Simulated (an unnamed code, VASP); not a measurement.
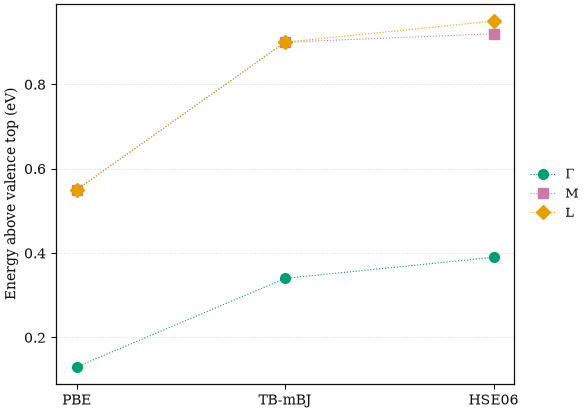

Lowest conduction level at each named k point, counted from the valence-band top at Γ, by several methods on one cell of hexagonal-diamond (lonsdaleite-type) Ge, space group P6_3/mmc, 4 atoms in the cell; a = 3.998 Å, c = 6.599 Å (hexagonal axes). All runs are without spin-orbit coupling and carry no moments.

```csv
method,program,Γ (eV),M (eV),L (eV)
PBE,unnamed code,0.13,0.55,0.55
TB-mBJ,VASP,0.34,0.90,0.90
HSE06,unnamed code,0.39,0.92,0.95
```

What does PBE0 give? It was run as: PBE0, unnamed-code PAW, 6×6×4 k mesh, 420 eV cutoff, Fermi-Dirac smearing of 0.05 eV (unnamed code).

PBE0 keeps the long-range exact exchange that HSE06 screens off, so it lies above HSE06, here by 0.60 eV at Γ. PBE0 gives 0.99 eV at Γ, 1.55 eV at M and 1.56 eV at L, which is +0.86 eV from PBE at Γ.

Does PBE0 shift these levels rigidly from PBE?

The shifts are +0.86 eV at Γ, +1.00 eV at M and +1.01 eV at L, and at points that aren't plotted +1.12 eV (A): over the named points that both runs hold, a spread of 0.26 eV on a mean of 1.00 eV, so one shift describes them only roughly.

How do the methods rank at Γ?

From low to high: PBE 0.13, TB-mBJ 0.34, HSE06 0.39, PBE0 0.99 eV. Too close to rank are TB-mBJ against HSE06 (different programs, potentials, meshes and cutoffs).

Settings. PBE: unnamed-code PAW, 8×8×4 k mesh, 420 eV cutoff, Fermi-Dirac smearing of 0.05 eV (unnamed code). TB-mBJ: VASP PAW PBE potentials, release 64 (Ge_d), 8×8×4 k mesh, 520 eV cutoff, Gaussian smearing of 0.02 eV (VASP 6.6.1). HSE06: unnamed-code PAW, 6×6×4 k mesh, 420 eV cutoff, Fermi-Dirac smearing of 0.05 eV (unnamed code).

These are four of the 8 methods that were run on this cell. The runs come from different programs and meshes, which adds differences of its own. Spin-orbit coupling is left out, which matters for Ge. This isn't the form of Ge at room conditions, which is diamond. TB-mBJ, HSE06 and PBE0: the PAW data sets were made with another functional. HSE06 and PBE0: the k mesh is thin for exact exchange. LDA, GGA and most meta-GGA functionals understate gaps. TB-mBJ: this is a model potential built to give gaps, with no total energy.

Wall times: PBE single point in the unnamed code, 3 s on 2 threads; PBE0 single point in the unnamed code, 27 s on one NVIDIA H100 GPU, with 2 threads; HSE06 band structure in the unnamed code, 1.8 min on one NVIDIA H100 GPU, with 2 threads. They ran on 1 to 2 threads of various AMD EPYC, Arm Neoverse and Intel Xeon processors, plus one NVIDIA H100 GPU for 2 of the runs. Each time covers all that its run computed. The hosts were shared, so the times are rough. The unnamed code was a development build.
